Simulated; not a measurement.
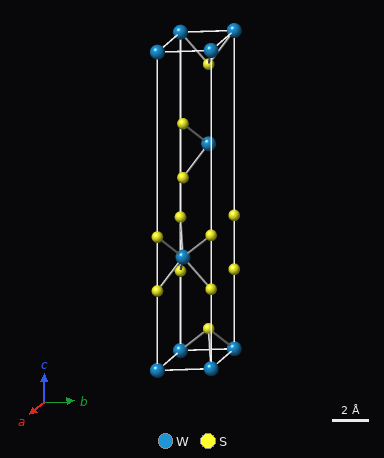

A ball-and-stick rendering, viewed from a general direction. One conventional unit cell is framed, with atoms on its boundary repeated.

WS2, space group R3m (No. 160), a = 3.00 Å, b = 3.00 Å, c = 19.41 Å, α = 90.00°, β = 90.00°, γ = 120.00°.

All computed values are from DFT r2SCAN, scalar-relativistic, plane waves, PAW. Settings: wavefunction cutoff 500 eV, k-points about 0.20 Å⁻¹ apart, Gaussian smearing of 0.05 eV, no spin polarisation.

**What does the calculation say: metal or gapped?**

A semiconductor at this level, with a gap of 1.44 eV on the k-mesh (the true edges may lie between mesh points, so the gap can be somewhat smaller).

**How far is the cell from zero pressure?**

The computed pressure is 12.5 GPa (compressed: it would expand). The stress isn't hydrostatic: its largest component is 20.2 GPa in size.

Origin of the cell: a structure as deposited in the Crystallography Open Database. The cell was then strained or its atoms displaced on purpose. An electronic-structure calculation with the program was run on it.

At this level of theory the run's own cell isn't at rest (compressed, at 13 GPa and forces up to 0.8 eV/Å), so its distances can differ from those at equilibrium, the more so the softer the solid.

Time and hardware: the r2SCAN single point behind this (3 atoms in its input) took 58 s on one thread of Intel Xeon at 2.5 GHz (Skylake/Cascade Lake), with a peak memory of 0.63 GiB. Launch command: `dft run input.yaml --threads 1 --pin off --max-ram 2560MiB --backend cpu --events-out ev --progress --plain --runs-dir out`. The host was shared, and the program was a development build.
